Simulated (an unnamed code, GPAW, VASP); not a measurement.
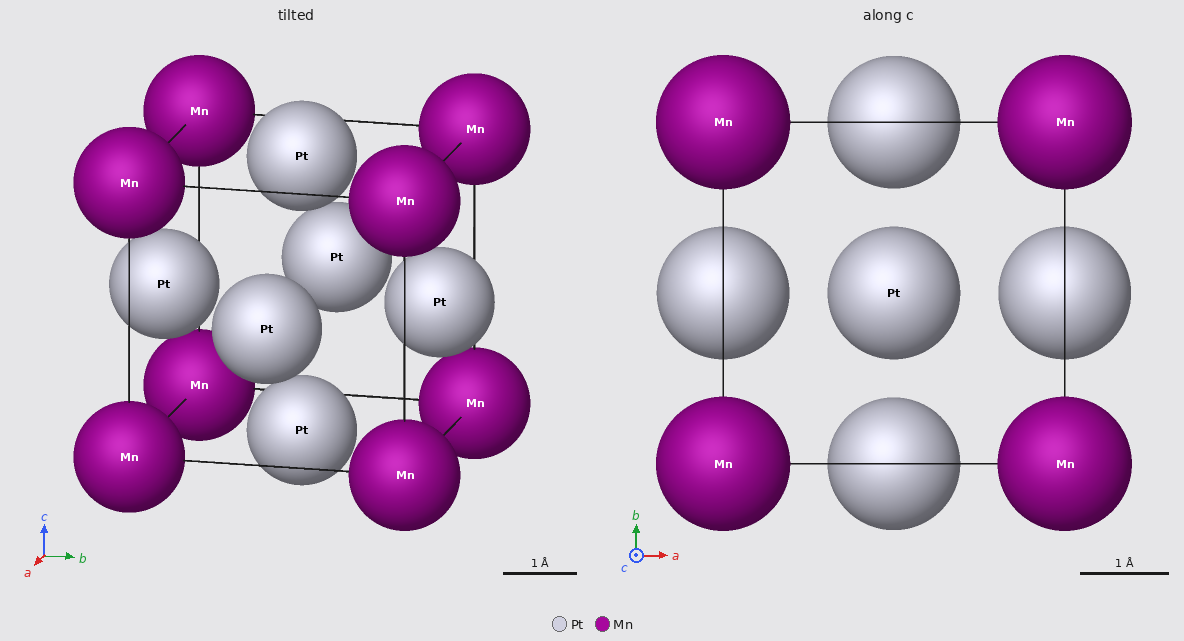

MnPt₃, Cu₃Au (L1₂) type, space group Pm-3m (No. 221), a = 3.900 Å, b = 3.900 Å, c = 3.900 Å, α = 90.00°, β = 90.00°, γ = 90.00° (14.83 Å³/atom). Spheres-only representation of a periodic structure, projected slightly off an axis and along the c axis. One conventional unit cell is framed, with atoms on its boundary repeated. The cell is a structure as deposited in the Crystallography Open Database.

The cell was scaled uniformly, at fixed shape and fractional positions, in three programs or potential sets. Alike in all runs: functional PBE; k mesh 7 × 7 × 7 on the run's cell of 4 atoms; occupations fermi-dirac, width 0.05 eV; collinear spin, ferromagnetic start; no spin-orbit coupling.

Energies from VASP (PBE potentials, release 64 Pt, Mn_pv):

| volume (Å³/atom) | E − E(lowest point) (meV/atom) |
| --- | --- |
| 13.940 | 75.22 |
| 14.237 | 40.42 |
| 14.533 | 17.14 |
| 14.830 | 4.07 |
| 15.126 | 0.00 |
| 15.423 | 3.90 |
| 15.720 | 14.80 |

**What equilibrium volume and bulk modulus do these points give?**

V0 = 15.12 Å³/atom (a0 = 3.926 Å), B0 = 219 GPa and B0′ = 5.3. V0 lies 2.0 % above the volume of the cell as given.

The same fit in all programs:

| program | V0 (Å³/atom) | a0 (Å) | B0 (GPa) | B0′ |
| --- | --- | --- | --- | --- |
| VASP (PBE potentials, release 64 Pt, Mn_pv) | 15.12 | 3.926 | 219 | 5.3 |
| GPAW (PAW data 1.2.1) | ? | ? | ? | ? |
| unnamed-code LAPW (all-electron) | 15.14 | 3.927 | 219 | 5.3 |

**What does GPAW (PAW data 1.2.1) give?**

V0 = 15.14 Å³/atom, a0 = 3.927 Å, B0 = 218 GPa and B0′ = 5.3. The other rows span 15.12 to 15.14 Å³/atom and 219 to 219 GPa.

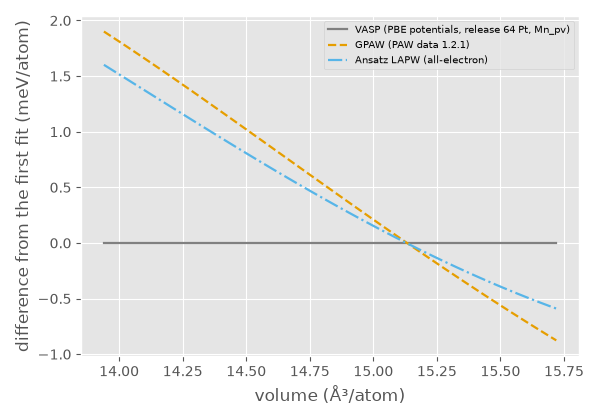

Each fitted curve, counted from its own minimum, less that of VASP (PBE potentials, release 64 Pt, Mn_pv). With one functional throughout, the spread comes from potentials, basis sets and numerical settings; B0′ is uncertain by a few tenths over so narrow a range. Each run keeps the magnetic state that it reached from a ferromagnetic start.

Caveat: a cell with one magnetic atom can't hold antiferromagnetic order, which such compounds often take.

How long it took:

|  | VASP | GPAW | unnamed code |
| --- | --- | --- | --- |
| wall time | – | – | 184 s |
| run on | 1 core | 1 thread | 4 threads |
| processor | AMD EPYC 7571 | Intel Xeon Platinum 8375C (Ice Lake) | Intel Xeon at 2.6 GHz (Ice Lake) |
| launch command | `mpirun -np 1 vasp_std > vasp.out` | `OMP_NUM_THREADS=1 python run.py` | not recorded |

Time, that of a single run on a shared host (so it is rough), covers the whole scan over volumes. The unnamed code was a development build.
